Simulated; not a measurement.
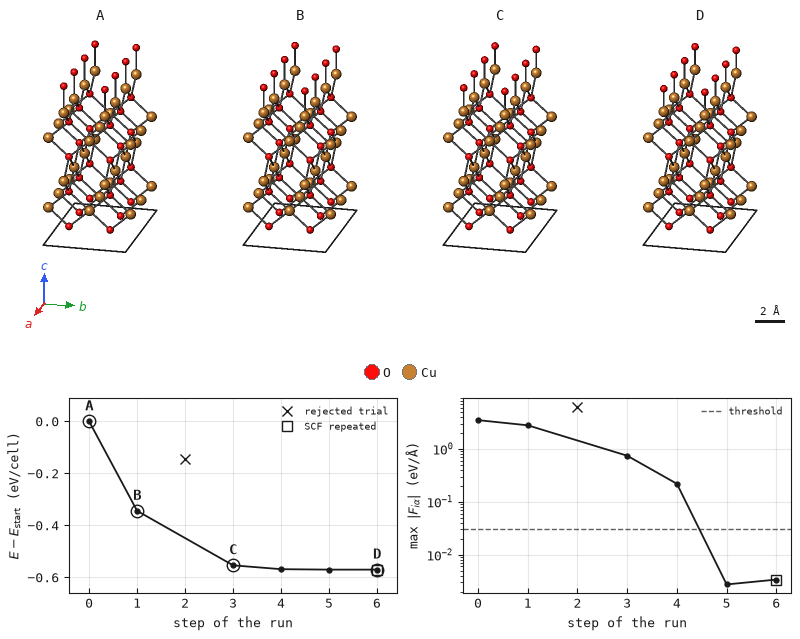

Frames of a constrained relaxation of a slab of composition Cu₄O₅ (cut from the Cccm phase), marked on the history of the run. Style: ball-and-stick. Shown: the 3 × 2 repeat of the cell, outlined in the plane, without the vacuum, from a free direction.

Case: O put at a top Cu site. The slab is the (0 0 1) face of CuO with O on it. 4 atoms are held fixed.

All numbers below come from DFT PBE, scalar-relativistic, plane waves, PAW. (plane-wave cutoff 420 eV; k-point mesh 10 × 10 × 1; occupations gaussian; smearing width 0.1 eV; no spin polarisation; dipole correction; atoms relaxed in a fixed cell; force threshold 0.03 eV/Å; at most 70 steps)

Describe the path.

The energy falls by 0.570 eV per cell of the calculation in 4 accepted moves (6 points after the start). The largest force component left free by the constraints goes from 3.5 to 0.0034 eV/Å. The line search rejected the trial step at point 2 of the run, counted from 0. 1 step only repeated the SCF at the same geometry. The atom that moves furthest is an O atom (0.19 Å along the normal (−c)). By element the largest moves are O 0.19 Å, Cu 0.09 Å. The lattice vectors keep their values. Some distances before and after: Cu–O 1.980 → 1.698 Å, Cu–O 1.886 → 1.953 Å, Cu–O 1.958 → 1.953 Å. Among the angles between lasting bonds that change: Cu–O–Cu 102.9° → 98.1°, O–Cu–O 102.9° → 98.1°, O–Cu–O 128.6° → 131.0°. From step 0 to 1: an O atom moves most (0.11 Å), energy −0.344 eV per cell of the calculation. From step 1 to 3: a Cu atom moves most (0.09 Å), energy −0.209 eV per cell of the calculation. From step 3 to 6: an O atom moves most (0.06 Å), energy −16.6 meV per cell of the calculation.

Limits of the set-up: the periodic images lie only 2.9 Å apart, so the values are limited by the cell's size.

Timing: the PBE relaxation behind this (9 atoms in its input) needed 6.1 min of wall time on 2 threads of Arm Neoverse V1, with a peak memory of 0.88 GiB. Command: `dft run input.yaml --threads 2 --pin off --max-ram 5120MiB --backend cpu --events-out ev --progress --plain --runs-dir out`. The host was shared, and the program was a development build.
